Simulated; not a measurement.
Take the following structure.

```cif
data_structure
_symmetry_space_group_name_H-M 'P 1'
_symmetry_Int_Tables_number 1
_cell_length_a 3.1851
_cell_length_b 5.5167
_cell_length_c 14.8198
_cell_angle_alpha 90.000
_cell_angle_beta 92.291
_cell_angle_gamma 90.000
_cell_volume 260.19
loop_
_atom_site_label
_atom_site_type_symbol
_atom_site_fract_x
_atom_site_fract_y
_atom_site_fract_z
_atom_site_occupancy
Mo1 Mo 0.50000 0.83319 0.25000 1
Mo2 Mo 0.50000 0.16681 0.75000 1
S1 S 0.48045 0.83347 0.64448 1
S2 S 0.51955 0.16653 0.35552 1
S3 S 0.51955 0.83347 0.85552 1
S4 S 0.48045 0.16653 0.14448 1
Mo3 Mo 0.00000 0.33319 0.25000 1
Mo4 Mo 0.00000 0.66681 0.75000 1
S5 S 0.98045 0.33347 0.64448 1
S6 S 0.01955 0.66653 0.35552 1
S7 S 0.01955 0.33347 0.85552 1
S8 S 0.98045 0.66653 0.14448 1
```

**Say what kind of structure these coordinates give.**

It has the composition MoS2. The atoms follow space group C2/c (No. 15); the Bravais lattice is base-centred monoclinic. Counting shared atoms by their share gives 4 Mo, 8 S, or 12 atoms. Mo is linked to six S in a trigonal prismatic arrangement at 2.41 Å. S is linked to three Mo in a trigonal pyramidal arrangement at 2.41 Å. Some metal-metal contacts may not be counted. The contacts within bonding distance build MoS2 layers parallel to (001).

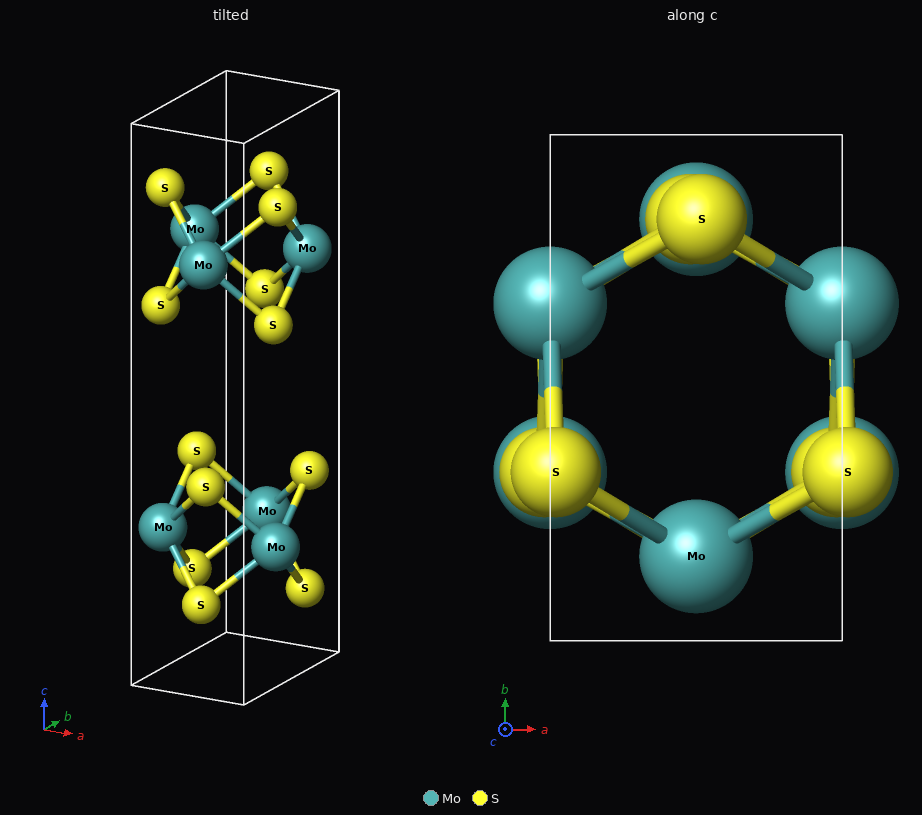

Ball-and-stick representation of a periodic structure, projected slightly off an axis and along the c axis. One conventional unit cell is framed, with atoms on its boundary repeated. Colours: molybdenum teal, sulfur yellow.

The initial geometry was a structure listed in the Materials Project. Later steps of the study changed the cell or its atoms. An electronic-structure calculation with the program was run on it.

The run behind this (6 atoms in its input, 3 SCF iterations) needed 22 s (wall time) on one thread of Intel Xeon 6975P-C (Granite Rapids), with a peak memory of 0.6 GiB. The command was `dft run input.yaml --threads 1 --pin off --max-ram 2560MiB --backend cpu --events-out ev --progress --plain --runs-dir out`. The host was shared, so the time is rough. The program was a development build.
